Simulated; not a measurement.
Input

```
crystal:
  lattice:
    - [3.9941957288, 0.0, 0.0]
    - [-1.9970978644, 3.4590749688, 0.0]
    - [0.0, 0.0, 4.880862]
  atoms:
    - { symbol: Al, position: [0.0, 0.0, 0.0] }
    - { symbol: Al, position: [0.33333333, 0.66666667, 0.648083] }
    - { symbol: Al, position: [0.66666667, 0.33333333, 0.351917] }
    - { symbol: Ni, position: [0.33333333, 0.66666667, 0.146572] }
    - { symbol: Ni, position: [0.66666667, 0.33333333, 0.853428] }
basis:
  ecutwfc: 420
kpoints:
  mp_grid: { grid: [12, 12, 8] }
hamiltonian:
  xc: pbesol
scf:
  occupations: { method: gaussian, width: 0.1 }
output:
  forces: true
  stress: true
  eigenvalues: true
  write_density: true
  write_potential: true
  elf: true
  volumetric_format: npy
relax:
  adjacent_minimum: "off"
  f_tol: 0.005
  max_steps: 80
  cell: { stress_tol: 0.05 }
```

Launched as:

```sh
dft run input.yaml --threads 2 --pin off --max-ram 5120MiB --backend cpu --events-out ev --progress --plain --runs-dir out
```

Below, planes, directions and counts refer to the conventional cell (a = 4.00 Å, b = 4.00 Å, c = 4.86 Å, α = 90.00°, β = 90.00°, γ = 120.00°).

The fields are those of the run's last geometry, not of the input's.

Space group P-3m1; a structure from a database of computed crystals, not necessarily the ambient phase; computed without spin polarisation.

The calculation used DFT PBEsol, scalar-relativistic, plane waves, PAW.

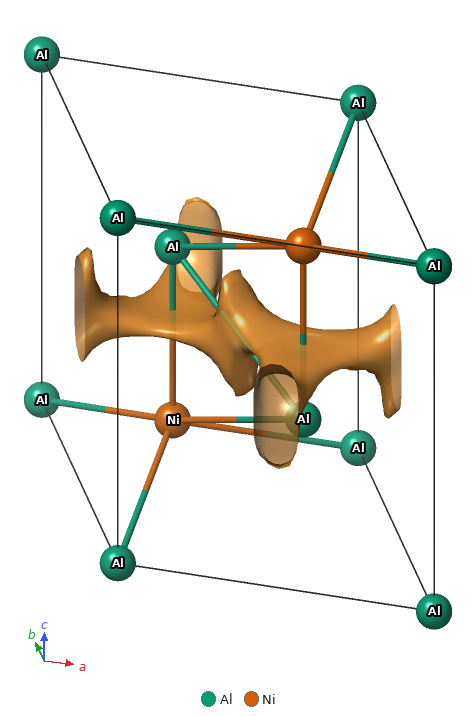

Al3Ni2. Isosurface of the ELF at 0.65 (orange), seen at an oblique angle. Only the valence region is drawn (cores and ρ < 0.01 e/Å³ removed). Sticks mark near contacts.

> Where are the electrons localised?

At this value the surface marks out sheets that run through the cell in two directions, counted in one cell of 5 atoms. Regions shared between cells count once.

Values along the shortest contacts:
Al–Ni (2.42 Å): the ELF is about 0.40 at the midpoint. Ni–Ni (2.71 Å): the ELF is about 0.30 at the midpoint.

> Metal or insulator at this level of theory?

It has no gap at the Fermi level at this level of theory.
